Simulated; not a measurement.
# Calculations on AlCu₃

### Vibrations

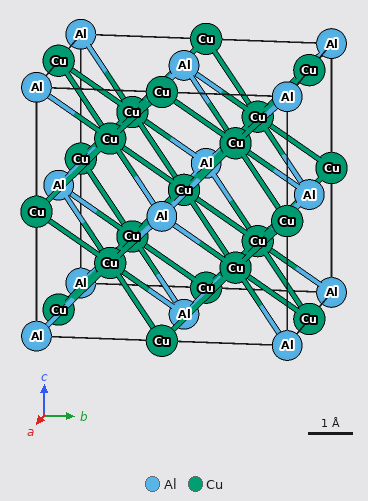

Lattice vibrations of solid AlCu3, at the zone centre. A ball-and-stick model of the conventional cell (4 times the calculation's cell), seen slightly off an axis. Lengths and directions refer to the drawn axes.

These are results of DFT PBE, scalar-relativistic, plane waves, PAW, not measurements. Set-up: plane-wave cutoff 420 eV; k-point mesh 12 × 12 × 12; occupations fermi dirac; smearing width 0.15 eV; no spin polarisation.

The frequencies depend somewhat on the k-mesh and the smearing.

**Give the spectrum at this point.**

The calculation's cell holds 4 atoms, so there are 9 optical modes, in 3 levels. The optical modes span T₂g + 2T₁u. No level is unstable.

```tsv
level	symmetry	frequency (cm⁻¹)	activity
1	T₂g	152	Raman-active
2	T₁u	181	infrared-active
3	T₁u	279	infrared-active
```

The crystal is a metal, so free carriers screen the infrared response.

The modes drawn as arrows (one member of each degenerate set):

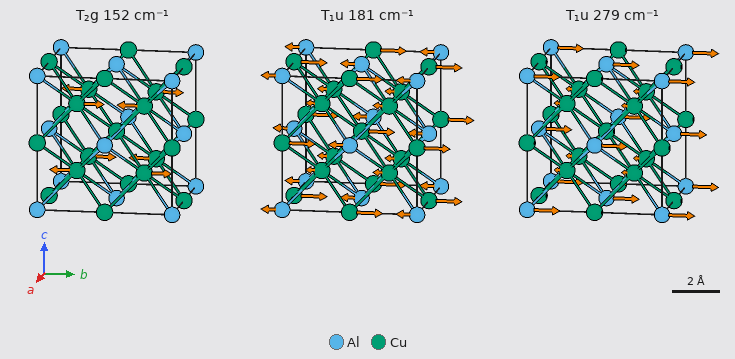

### Vibrations

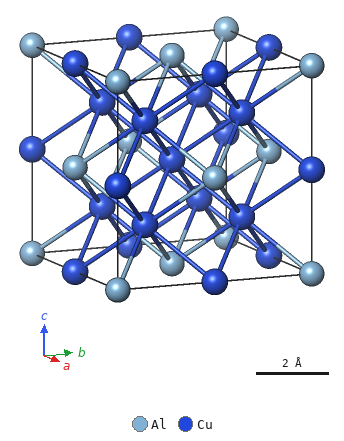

Normal modes of solid AlCu3 at 1.02 times its rest volume, space group Fm-3m (No. 225), at the zone centre. A ball-and-stick model of the conventional cell (4 times the calculation's cell), seen slightly off an axis. Lengths and directions refer to the drawn axes.

Computed with an electronic-structure code, DFT PBE, scalar-relativistic, plane waves, PAW. (plane-wave cutoff 420 eV; k-point mesh 12 × 12 × 12; occupations fermi dirac; smearing width 0.15 eV; no spin polarisation)

The frequencies depend somewhat on the k-mesh and the smearing.

### List the optical modes.

The calculation's cell holds 4 atoms, so there are 9 optical modes, in 3 levels. The optical modes span T₂g + 2T₁u. No level is unstable.

| level | symmetry | frequency (cm⁻¹) | activity |
| --- | --- | --- | --- |
| 1 | T₂g | 145 | Raman-active |
| 2 | T₁u | 173 | infrared-active |
| 3 | T₁u | 269 | infrared-active |

The crystal is a metal, so free carriers screen the infrared response.

The displacement patterns (one member of each degenerate set):

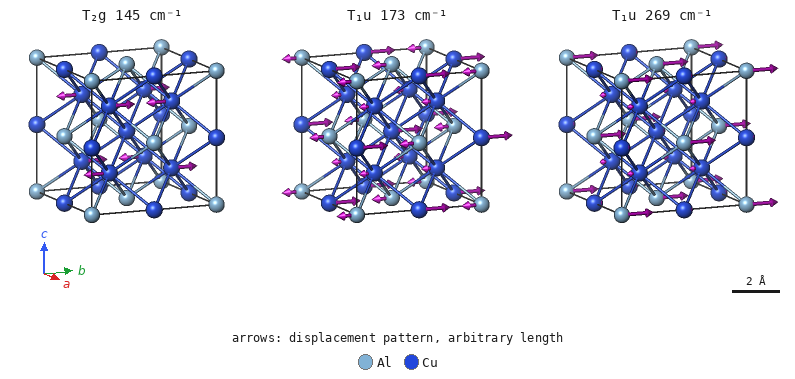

### One mode

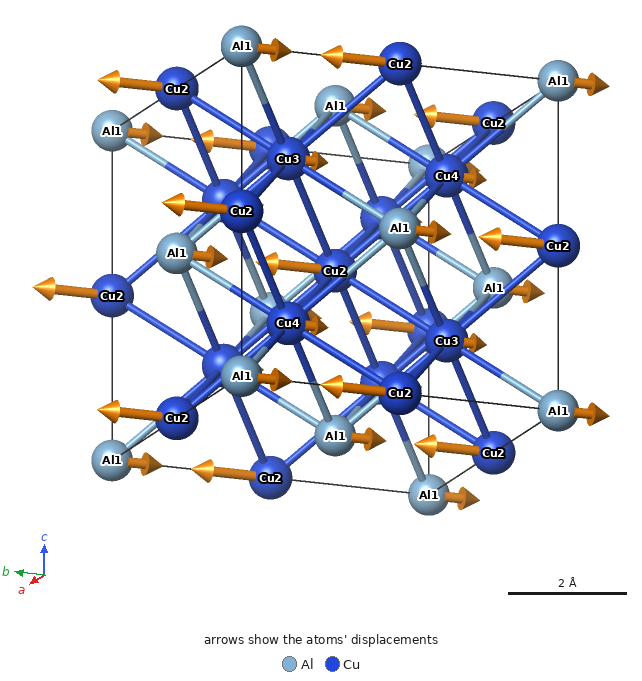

One vibrational mode of crystalline AlCu3 at 0.98 times its rest volume at the zone centre. Displacements are drawn as orange arrows; their common scale and sign are arbitrary. Style: ball-and-stick. Shown: the conventional cell (4 times the calculation's cell), from a free direction. Lengths and directions refer to the drawn axes.

The calculation used an electronic-structure code, DFT PBE, scalar-relativistic, plane waves, PAW.

Input
```yaml
crystal:
  lattice:
    - [0.0, 2.9081563226, 2.9081563226]
    - [2.9081563226, 0.0, 2.9081563226]
    - [2.9081563226, 2.9081563226, 0.0]
  atoms:
    - { symbol: Al, position: [0.0, 0.0, 0.0] }
    - { symbol: Cu, position: [0.5, 0.5, 0.5] }
    - { symbol: Cu, position: [0.25, 0.25, 0.25] }
    - { symbol: Cu, position: [0.75, 0.75, 0.75] }
basis:
  ecutwfc: 420
kpoints:
  mp_grid: { grid: [12, 12, 12] }
hamiltonian:
  xc: pbe
scf:
  occupations: { method: fermi_dirac, width: 0.15 }
output:
  eigenvalues: true
phonons:
  method: dfpt
  eigenvectors: true
```

Command:
```bash
dft run input.yaml --threads 1 --pin off --max-ram 3072MiB --backend cpu --events-out ev --progress --plain --runs-dir out
```

The frequencies depend somewhat on the k-mesh and the smearing.

**What mode is this, and where does it lie in the spectrum?**

This is the T₁u mode (triply degenerate; one member of the set is drawn) at 190 cm⁻¹, optical level 2 of 3, counted from below, infrared-active by symmetry. The Cu (4b) sublattice moves against the Al and Cu (8c) sublattices, along b; the kinetic energy is shared as Cu 90 %, Al 10 %. The crystal is a metal, so free carriers screen the infrared response.

### Softest mode

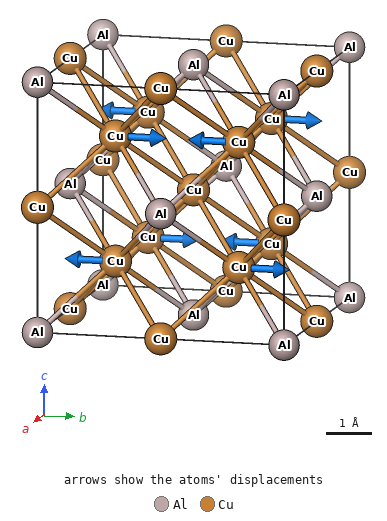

The lowest optical mode of a crystal of AlCu₃ relaxed at 10 GPa, space group Fm-3m (No. 225), at the zone centre. Displacements are drawn as blue arrows; their common scale and sign are arbitrary. The picture is a ball-and-stick view of the conventional cell (4 times the calculation's cell), seen slightly off an axis. Lengths and directions refer to the drawn axes.

Computed with DFT PBE, scalar-relativistic, plane waves, PAW. (plane-wave cutoff 420 eV; k-point mesh 12 × 12 × 12; occupations fermi dirac; smearing width 0.15 eV; target pressure 10 GPa; no spin polarisation)

The frequencies depend somewhat on the k-mesh and the smearing.

Is the structure stable against all modes at this point?

Yes: this softest mode has a real frequency, and so have all others here. That speaks for this wave vector alone: the rest of the zone wasn't checked in this run. This is the T₂g mode (triply degenerate; one member of the set is drawn) at 178 cm⁻¹, the lowest optical level, Raman-active by symmetry. The Al and Cu (4b) atoms stay at rest; all motion is along b; atoms of one kind move against one another, with no net shift of their sublattice.

### Softest mode

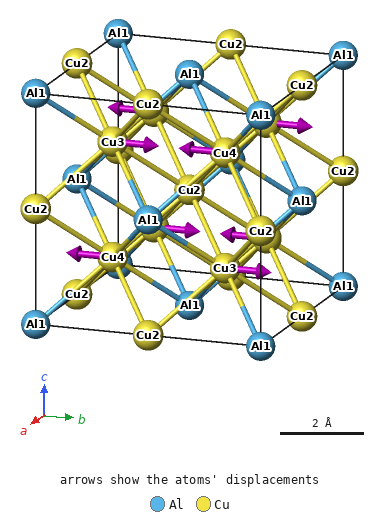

The lowest optical mode of crystalline AlCu₃ relaxed at 3 GPa, space group Fm-3m (No. 225), at the zone centre. The purple arrows are the displacements of the atoms (eigenvector over the root of the mass), of arbitrary overall length and sign. A ball-and-stick model of the conventional cell (4 times the calculation's cell), seen slightly off an axis. Lengths and directions refer to the drawn axes.

All numbers below come from DFT PBE, scalar-relativistic, plane waves, PAW.

Input
```yaml
crystal:
  lattice:
    - [0.0, 2.9067717022, 2.9067717022]
    - [2.9067717022, 0.0, 2.9067717022]
    - [2.9067717022, 2.9067717022, 0.0]
  atoms:
    - { symbol: Al, position: [0.0, 0.0, 0.0] }
    - { symbol: Cu, position: [0.5, 0.5, 0.5] }
    - { symbol: Cu, position: [0.25, 0.25, 0.25] }
    - { symbol: Cu, position: [0.75, 0.75, 0.75] }
basis:
  ecutwfc: 420
kpoints:
  mp_grid: { grid: [12, 12, 12] }
hamiltonian:
  xc: pbe
scf:
  occupations: { method: fermi_dirac, width: 0.15 }
output:
  eigenvalues: true
phonons:
  method: dfpt
  eigenvectors: true
```

Run as
```bash
dft run input.yaml --threads 1 --pin off --max-ram 3072MiB --backend cpu --events-out ev --progress --plain --runs-dir out
```

The frequencies depend somewhat on the k-mesh and the smearing.

**Is this crystal at a minimum with respect to the drawn distortion?**

Yes: this softest mode has a real frequency, and so have all others here. That speaks for this wave vector alone: the rest of the zone wasn't checked in this run. This is the T₂g mode (triply degenerate; one member of the set is drawn) at 161 cm⁻¹, the lowest optical level, Raman-active by symmetry. The Al and Cu (4b) atoms stay at rest; all motion is along b; atoms of one kind move against one another, with no net shift of their sublattice.

Timing: 5 timed runs behind this (PBE phonon) took 99 s to 2.7 min of wall time each (median 1.7 min), on one thread of Intel Xeon at 2.7 GHz. The hosts were shared with other jobs. The program was a development build.
